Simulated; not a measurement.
## AlGa2As3: single-point calculation

AlGa2As3 (I-4m2, 6 atoms in the cell), computed with DFT, revPBE, plane waves, PAW, no spin polarisation.

The structure derives from an entry of the Crystallography Open Database. Figures and captions count atoms from 1; the log counts them from 0 in places.

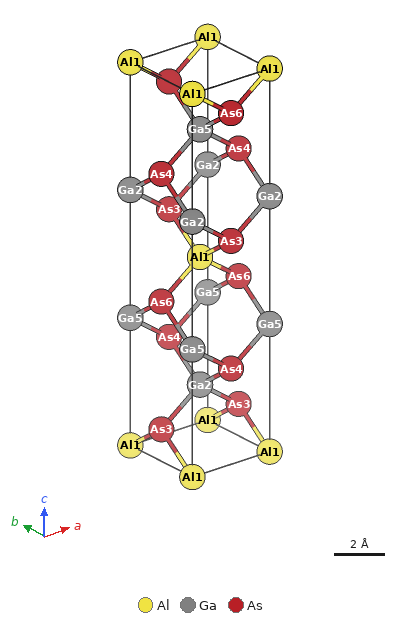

*The structure (ball-and-stick view of the cell 2 times as large as that of the calculation, set on its symmetry axes, seen at an oblique angle; atoms are numbered from 1 in the order of the input).*

**The input**
```yaml
crystal:
  lattice:
    - [0.0, -4.0120359076, 0.0]
    - [4.0120359076, 0.0, 0.0]
    - [-2.0060179538, 2.0060179538, 8.4984669811]
  atoms:
    - { symbol: Al, position: [0.0, 0.0, 0.0] }
    - { symbol: Ga, position: [0.6668264052, 0.6668264052, 0.3336528105] }
    - { symbol: As, position: [0.5832141204, 0.0832141204, 0.1664282408] }
    - { symbol: As, position: [0.25, 0.75, 0.5] }
    - { symbol: Ga, position: [0.3331735948, 0.3331735948, 0.6663471895] }
    - { symbol: As, position: [0.9167858796, 0.4167858796, 0.8335717592] }
kpoints:
  mp_grid: { grid: [8, 8, 8] }
hamiltonian:
  xc: revpbe
scf:
  occupations: { method: gaussian, width: 0.02 }
output:
  forces: true
  eigenvalues: true
  stress: true
```

Command:
```bash
dft run input.yaml --threads 2 --pin off --max-ram 5120MiB --backend cpu --events-out ev --progress --plain --runs-dir out
```

**Output**
```
Engine: dft, aarch64-unknown-linux-gnu
Pseudopotentials: kind: paw
Pseudopotential: Al, paw, valence charge 3, recommended cutoff 420 eV (normal), Al.paw
Pseudopotential: Ga, paw, valence charge 13, recommended cutoff 420 eV (normal), Ga.paw
Pseudopotential: As, paw, valence charge 15, recommended cutoff 420 eV (normal), As.paw
Functional definition: revPBE
  parameter kappa = 1.245
  parameter beta = 0.06672455060314922
  exchange = pbe_x(kappa = kappa, mu = beta*pi^2/3)
  correlation = pbe_c(beta = beta)
Crystal: 6 atoms, lattice volume = 136.795 Å³
Basis set: ecut = 420 eV, 2641 PW (Γ), exchange–correlation on 54×54×120 points (8 copies of the dense FFT grid, shifted against one another)
Bands: 45, of which v1, the nominal top of the filled ones, is band 37 counted from 1 (36 counted from 0)
Symmetry: 8 space group operations
Space group: I-4m2 (ITA 119), of the structure as read, at distance tolerance 5.2e-5 Å
k-points: 59 of 512 (time reversal used)
Non-local potential: Al, projectors of the file, l = 0: 2, l = 1: 2, l = 2: 1
Non-local potential: Ga, projectors of the file, l = 0: 2, l = 1: 2, l = 2: 3, l = 3: 1
Non-local potential: As, projectors of the file, l = 0: 2, l = 1: 2, l = 2: 3, l = 3: 1
PAW form: soft (Blöchl's): semilocal exchange-correlation on the pseudo side does not see the compensation charge
PAW frozen core: Al, regenerated for the run's functional, and the local potential with it (the file was generated under x = pbe(κ = 0.804, μ = 0.2195149727645171), c = pbe(β = 0.06672455060314922))
PAW frozen core: Ga, regenerated for the run's functional, and the local potential with it (the file was generated under x = pbe(κ = 0.804, μ = 0.2195149727645171), c = pbe(β = 0.06672455060314922))
PAW frozen core: As, regenerated for the run's functional, and the local potential with it (the file was generated under x = pbe(κ = 0.804, μ = 0.2195149727645171), c = pbe(β = 0.06672455060314922))
PAW one-centre angular grid: Al, 110 points (default); XC on 64 Gauss nodes
PAW one-centre angular grid: Ga, 590 points (default); XC on 64 Gauss nodes
PAW one-centre angular grid: As, 590 points (default); XC on 64 Gauss nodes
Initial density: superposition of atomic densities (neutral atoms: chi_scale 0, normalization atom), corrected by the library's trained network
Initial wavefunctions: pseudopotential atomic-orbital guess
Functional: x = revpbe(κ = 1.245, μ = 0.2195149727645171), c = pbe(β = 0.06672455060314922)
SCF iter   1: F=—  HF=-22696.881207 eV  |F-HF|=—  |Δ(HF+E_count)|=         —  Δρ=2.18e-3  dr2=5.80e-3  ethr=1.77e-3  ⟨swp⟩=6.6  Hψ=10283  notcnv=0  defer=1
preconditioner: auto → Resta (q_TF=auto, 2.463 Å⁻¹)  ε∞=3.5  [insulator: Δε(μ)=0.971 eV  Ē_g=13.412 eV  σ=0.020 eV  W_gap=1.00  n_scr=42 (ndim 8)  ℏωp=21.1 eV  f_vac=0.055  D(μ)=0.00/eV (n_scr^D=0)  ε∞_Penn≈3.5]
SCF iter   2: F=—  HF=-22696.877729 eV  |F-HF|=—  |Δ(HF+E_count)|=   3.48e-3  Δρ=8.94e-4  dr2=1.74e-3  ethr=7.84e-6  ⟨swp⟩=2.6  Hψ=5597  notcnv=0  defer=141
SCF iter   3: F=—  HF=-22696.877208 eV  |F-HF|=—  |Δ(HF+E_count)|=   5.21e-4  Δρ=5.06e-4  dr2=5.44e-4  ethr=2.35e-6  ⟨swp⟩=2.0  Hψ=3295  notcnv=0  defer=82
automatic band count: iteration 3 solves 44 bands in place of 45: the levels show a gap, and the empty bands left out lie too high to hold charge; the band table lists the bands solved (type scf.n_extra_bands for more)
SCF iter   4: F=—  HF=-22696.877107 eV  |F-HF|=—  |Δ(HF+E_count)|=   1.01e-4  Δρ=1.52e-4  dr2=4.94e-5  ethr=7.36e-7  ⟨swp⟩=2.0  Hψ=3184  notcnv=0  defer=82
SCF iter   5: F=—  HF=-22696.877129 eV  |F-HF|=—  |Δ(HF+E_count)|=   2.27e-5  Δρ=5.18e-5  dr2=5.81e-6  ethr=6.67e-8  ⟨swp⟩=2.0  Hψ=4690  notcnv=0  defer=82
SCF iter   6: F=—  HF=-22696.877132 eV  |F-HF|=—  |Δ(HF+E_count)|=   2.57e-6  Δρ=2.19e-5  dr2=9.21e-7  ethr=7.84e-9  ⟨swp⟩=2.0  Hψ=4697  notcnv=0  defer=82
SCF iter   7: F=-22696.877134 eV  HF=-22696.877134 eV  |F-HF|=9.62e-8  |Δ(HF+E_count)|=   2.22e-6  Δρ=5.58e-6  dr2=5.84e-8  ethr=1.35e-10  ⟨swp⟩=6.0  Hψ=11745  notcnv=0
SCF 1 converged in 7 iterations: F = -22696.877134 eV  dr2 = 5.84e-8
  greatest PAW one-centre occupation: 0.999 electrons in one spin orbital (limit 2), on the As atom at site 3 (counted from 0), in its partial waves of l = 2
```

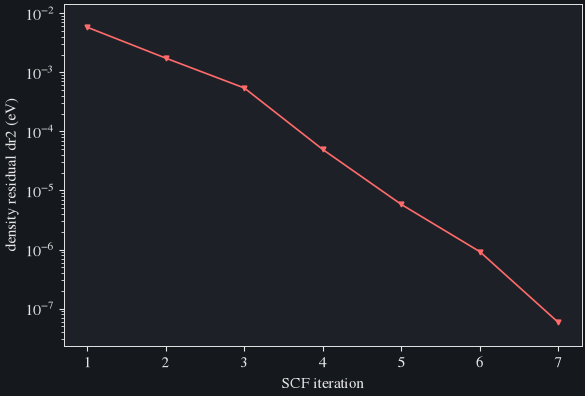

*Convergence of the self-consistent field: density residual dr2 against the SCF iteration.*

The residual falls at every step.

```
SCF converged after 7 iterations
Free energy (F): -22696.877134 eV
Harris-Foulkes:  -22696.877134 eV  (|F-HF|=9.62e-8)
Internal energy: -22696.877134 eV  (E = F + TS)
E sigma→0 (E₀):  -22696.877134 eV
Fermi energy:    8.035527 eV
--- Per-component energies (eV) ---
  E_band       = -899.224162
  E_kinetic    = 564.662233
  E_local      = -10522.644150  (includes V_loc(G=0)·N_el)
  E_nonlocal   = -1154.966164
  E_hartree    = 5361.023139
  E_xc         = -415.936729
  E_vxc        = -382.318639  (∫ρ·V_xc dr)
  E_paw        = -9973.304793  (= ΣΔE_a)
  E_vpaw       = -125.993408  (= ΣTr[D̂ρ^β])
  E_aug_tail   = -0.000243  (compensation charges beyond the density's cutoff)
  E_ewald      = -6555.012384
  E_core_change = -0.698043  (= ΣΔE_core)
  E_smearing   = -0.000000  (= −TS)
  E_closure    = 0.000000  (closes the sum)
  Σ components = -22696.877134   (vs F -22696.877134, Δ=0.00e0)
--- Forces (eV/Å), atoms counted from 1 ---
  atom   1  Al     0.00000000    -0.00000000     0.00000000
  atom   2  Ga     0.00000000     0.00000000    -0.01811774
  atom   3  As    -0.00000000    -0.00000000    -0.07599643
  atom   4  As     0.00000000     0.00000000     0.00000000
  atom   5  Ga     0.00000000     0.00000000     0.01811774
  atom   6  As    -0.00000000     0.00000000     0.07599643
  max |Σ_I F_I| component: 5.85e-18 eV/Å
--- Stress (GPa, compression-positive) ---
        3.796207       0.000000       0.000000
        0.000000       3.796207      -0.000000
        0.000000      -0.000000       3.806060
  P = ⅓ Tr σ = 3.7995 GPa (37.995 kbar)
--- Band table (eV; the first three rows and the last of 59) ---
  k-point 0: bands = ["-27.4052", "-27.4034", "-27.4034", "-27.3950", "-27.3949", "-27.2558", "-27.2558", "-27.2546", "-27.2544", "-27.2322", "-27.2317", "-27.2297", "-27.2297", "-27.2226", "-27.2226", "-7.1563", "-7.0989", "-7.0599", "-7.0599", "-7.0358", "-7.0358", "-7.0133", "-7.0012", "-6.9912", "-6.9851", "-4.8236", "-3.4389", "-3.2667", "2.3215", "2.8718", "5.4403", "5.4403", "5.5447", "5.5447", "7.5304", "7.5466", "7.5466", "8.5242", "9.2051", "9.5669", "10.3459", "10.4236", "11.4858", "11.4880"]
  k-point 1: bands = ["-27.4052", "-27.4034", "-27.4034", "-27.3950", "-27.3949", "-27.2558", "-27.2558", "-27.2546", "-27.2544", "-27.2322", "-27.2317", "-27.2297", "-27.2297", "-27.2226", "-27.2226", "-7.1560", "-7.0993", "-7.0600", "-7.0600", "-7.0358", "-7.0358", "-7.0133", "-7.0011", "-6.9912", "-6.9851", "-4.7993", "-3.6617", "-3.0439", "2.0190", "3.2329", "5.3033", "5.3033", "5.7278", "5.7278", "7.1548", "7.4667", "7.4667", "8.8767", "9.1594", "9.6684", "10.0737", "10.7451", "11.3940", "11.6019"]
  k-point 2: bands = ["-27.4052", "-27.4034", "-27.4034", "-27.3950", "-27.3949", "-27.2558", "-27.2558", "-27.2546", "-27.2544", "-27.2322", "-27.2317", "-27.2297", "-27.2297", "-27.2226", "-27.2226", "-7.1554", "-7.1003", "-7.0600", "-7.0600", "-7.0357", "-7.0357", "-7.0135", "-7.0009", "-6.9912", "-6.9851", "-4.7278", "-3.9321", "-2.7832", "1.6280", "3.8091", "5.1737", "5.1737", "5.9936", "5.9936", "6.5159", "7.2542", "7.2542", "9.0992", "9.3916", "9.7265", "10.0813", "11.0370", "11.1742", "11.9162"]
  k-point 58: bands = ["-27.4038", "-27.4038", "-27.4031", "-27.3955", "-27.3942", "-27.2567", "-27.2556", "-27.2529", "-27.2529", "-27.2326", "-27.2326", "-27.2308", "-27.2293", "-27.2213", "-27.2213", "-7.1740", "-7.1111", "-7.0962", "-7.0312", "-7.0250", "-7.0250", "-7.0106", "-7.0106", "-6.9893", "-6.9890", "-2.5348", "-2.5123", "-2.4562", "0.9816", "1.0878", "2.0602", "4.1884", "4.4375", "4.8175", "4.8470", "4.8687", "4.9093", "9.5252", "9.6559", "9.7210", "10.2695", "12.2046", "12.5472", "13.0984"]
```

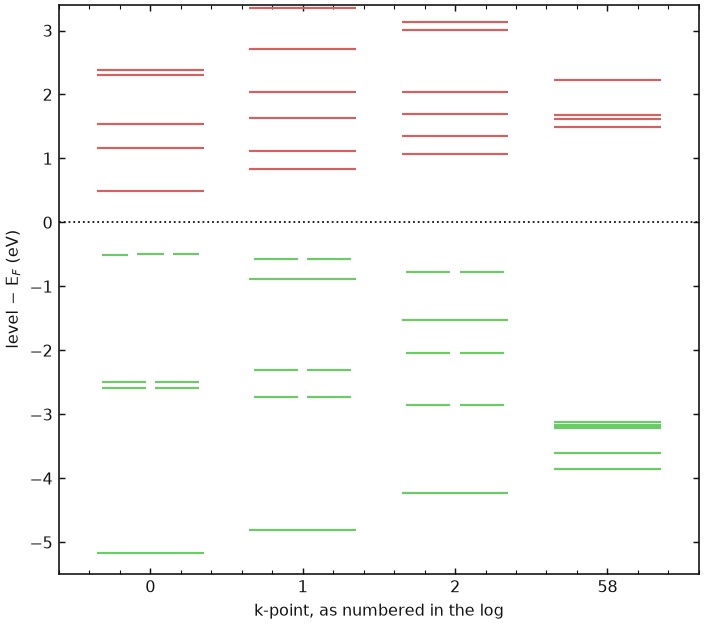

*Kohn–Sham levels near the Fermi level (dotted) at the few k-points that the log prints; levels within 0.02 eV of each other stand side by side.*

Among these points the highest filled and lowest empty levels are 0.98 eV apart, which is the gap on the mesh.

**Results in brief**

```csv
quantity,value
outcome,converged
space group (tolerance 0.01 Å),I-4m2 (119)
electrons treated,74
free energy,−22696.8771 eV
Fermi energy,8.036 eV
gap on the k-point mesh,0.98 eV
pressure,3.80 GPa
largest force (length of the vector),0.076 eV/Å
hardware,"2 threads of Arm Neoverse V2, 24 GiB of memory available, shared host"
wall time,15 s (CPU time 30 s)
peak memory,0.54 GiB
```

Settings chosen away from the usual ones: hamiltonian.xc set to revpbe (from r2scan); basis.ecutwfc removed.
